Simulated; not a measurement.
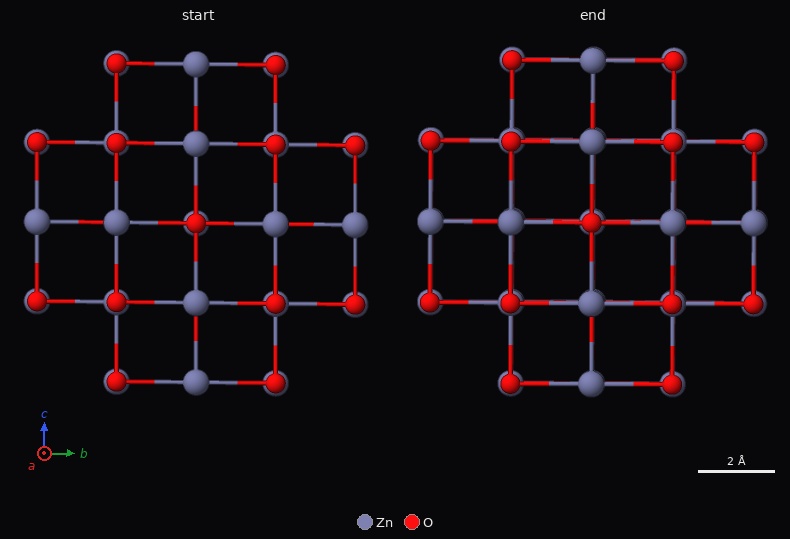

The structure of solid ZnO (a generated structure, set up in R-3m) (coarse preliminary run) before (left) and after (right) a relaxation, at one scale.

Style: ball-and-stick. Shown: the larger cell on standard axes (4 times the calculation's cell), along the a axis.

Case: Co → Zn on all its sites, cell and atoms relaxed.

All numbers below come from DFT r2SCAN, scalar-relativistic, plane waves, PAW.

Input file:
```yaml
crystal:
  lattice:
    - [1.490415479, 0.860491778, 2.3962612388]
    - [-1.490415479, 0.860491778, 2.3962612388]
    - [0.0, -1.720983556, 2.3962612388]
  atoms:
    - { symbol: Zn, position: [0.0, 0.0, 0.0] }
    - { symbol: O, position: [0.5, 0.5, 0.5] }
basis:
  ecutwfc: 500
kpoints:
  mp_grid: { grid: [12, 12, 12] }
hamiltonian:
  xc: r2scan
scf:
  occupations: { method: gaussian, width: 0.1 }
output:
  forces: true
  stress: true
  eigenvalues: true
relax:
  adjacent_minimum: "off"
  f_tol: 0.05
  max_steps: 60
  cell: { stress_tol: 0.5 }
```

Run as
```bash
dft run input.yaml --threads 1 --pin off --max-ram 2560MiB --backend cpu --events-out ev --progress --plain --runs-dir out
```

**Describe what moved and what it gained.**

No atom moves by more than 0.005 Å relative to the cell. The volume changes by +5.2 %, with a = b = c 4.194 → 4.265 Å (+1.7 %), α 90.6° → 90.0°, β 89.4° → 90.0°, γ 89.4° → 90.0°. Some distances before and after: Zn1–O2 2.097 → 2.132 Å. Within 0.06 Å the space group is Fm-3m at the start and Fm-3m at the end; at a tighter tolerance it can be lower. After 2 accepted moves (3 points after the start) the energy has fallen by 17.6 meV per atom. All forces vanish by symmetry, so only the cell relaxes. Pressure: 11.31 GPa at the start and 0.39 GPa at the end. At 1 point the geometry stayed and the basis and grid were re-selected for the new cell (energy shift of 0.4 meV per atom at most each time).

Timing: the r2SCAN cell relaxation behind this (2 atoms in its input) took 31 s on one thread of Arm Neoverse V1, with a peak memory of 0.41 GiB. The host was shared, so the time is rough. The program was a development build.
